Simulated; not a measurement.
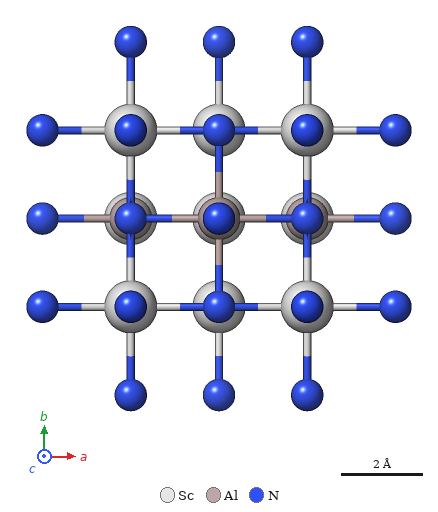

Starting structure of solid ScAlN₂ (set up in I4_1/amd). Style: ball-and-stick. Shown: the conventional cell (2 times the calculation's cell), along the c axis. Lengths and directions refer to the drawn axes.

These are results of DFT PBEsol, scalar-relativistic, plane waves, PAW, not measurements.

Input file:
```yaml
crystal:
  lattice:
    - [-2.199484, 2.199484, 4.1986215]
    - [2.199484, -2.199484, 4.1986215]
    - [2.199484, 2.199484, -4.1986215]
  atoms:
    - { symbol: Sc, position: [0.75, 0.25, 0.5] }
    - { symbol: Sc, position: [0.0, 0.0, 0.0] }
    - { symbol: Al, position: [0.25, 0.75, 0.5] }
    - { symbol: Al, position: [0.5, 0.5, 0.0] }
    - { symbol: "N", position: [0.487514, 0.987514, 0.5] }
    - { symbol: "N", position: [0.262486, 0.262486, 0.0] }
    - { symbol: "N", position: [0.012486, 0.512486, 0.5] }
    - { symbol: "N", position: [0.737514, 0.737514, 0.0] }
basis:
  ecutwfc: 420
kpoints:
  mp_grid: { grid: [10, 10, 10] }
hamiltonian:
  xc: pbesol
scf:
  occupations: { method: gaussian, width: 0.02 }
output:
  forces: true
  stress: true
  eigenvalues: true
  write_density: true
  write_potential: true
  elf: true
  volumetric_format: npy
relax:
  adjacent_minimum: "off"
  f_tol: 0.005
  max_steps: 80
  cell: { stress_tol: 0.05 }
```

Run as
```bash
dft run input.yaml --threads 2 --pin off --max-ram 5120MiB --backend cpu --events-out ev --progress --plain --runs-dir out
```

> What does the optimiser find from here?

The energy falls by 5.8 meV per atom in 6 accepted moves (9 points after the start). Largest force component: 0.12 eV/Å at the start, under 0.0001 eV/Å at the end. The pressure goes from −6.01 to 0.00 GPa. The line search rejected the trial step at point 4 of the run, counted from 0. At 2 points the geometry stayed and the basis and grid were re-selected for the new cell (energy shift of 0.7 meV per atom at most each time). The largest moves relative to the cell, 0.008 Å, are those of N5, N6, N7 and N8. N6 goes along −c. Al and Sc stay in place. The drawn cell changes as follows: a = b 4.399 → 4.350 Å (−1.1 %), c 8.397 → 8.346 Å (−0.6 %); the volume changes by −2.8 %. Near-neighbour distances that change, for instance: Sc1–Sc2 3.041 → 3.014 Å, Al3–N6 2.202 → 2.177 Å, Sc1–N5 2.204 → 2.183 Å. The space group stays I4_1/amd (No. 141). The run took 3.8 min on 2 threads of Intel(R) Xeon(R) Processor @ 2.50GHz (Skylake/Cascade Lake), on a shared host, peak memory 0.57 GiB.

History of the run:

```json
{"step": "0", "E − E(0), meV/atom": "0.00", "largest force component, eV/Å": "0.1235", "pressure, GPa": "-6.01", "volume, Å³/atom": "10.156", "note": ""}
{"step": "1", "E − E(0), meV/atom": "-6.09", "largest force component, eV/Å": "0.0082", "pressure, GPa": "-1.08", "volume, Å³/atom": "9.927", "note": ""}
{"step": "2", "E − E(0), meV/atom": "-6.48", "largest force component, eV/Å": "0.0053", "pressure, GPa": "0.09", "volume, Å³/atom": "9.874", "note": ""}
{"step": "3", "E − E(0), meV/atom": "-6.50", "largest force component, eV/Å": "0.0070", "pressure, GPa": "0.08", "volume, Å³/atom": "9.873", "note": ""}
{"step": "4", "E − E(0), meV/atom": "-6.49", "largest force component, eV/Å": "0.0232", "pressure, GPa": "0.00", "volume, Å³/atom": "9.875", "note": "rejected"}
{"step": "5", "E − E(0), meV/atom": "-6.50", "largest force component, eV/Å": "0.0038", "pressure, GPa": "0.04", "volume, Å³/atom": "9.874", "note": ""}
{"step": "6", "E − E(0), meV/atom": "-6.50", "largest force component, eV/Å": "0.0000", "pressure, GPa": "0.00", "volume, Å³/atom": "9.875", "note": ""}
{"step": "7", "E − E(0), meV/atom": "-5.77", "largest force component, eV/Å": "0.0002", "pressure, GPa": "-0.12", "volume, Å³/atom": "9.875", "note": "same geometry, new basis"}
{"step": "8", "E − E(0), meV/atom": "-5.78", "largest force component, eV/Å": "0.0000", "pressure, GPa": "0.00", "volume, Å³/atom": "9.870", "note": ""}
{"step": "9", "E − E(0), meV/atom": "-5.77", "largest force component, eV/Å": "0.0000", "pressure, GPa": "0.00", "volume, Å³/atom": "9.870", "note": "same geometry, new basis"}
```

The end point in the same view:

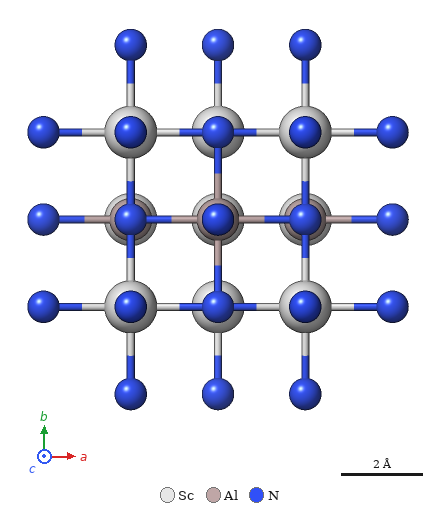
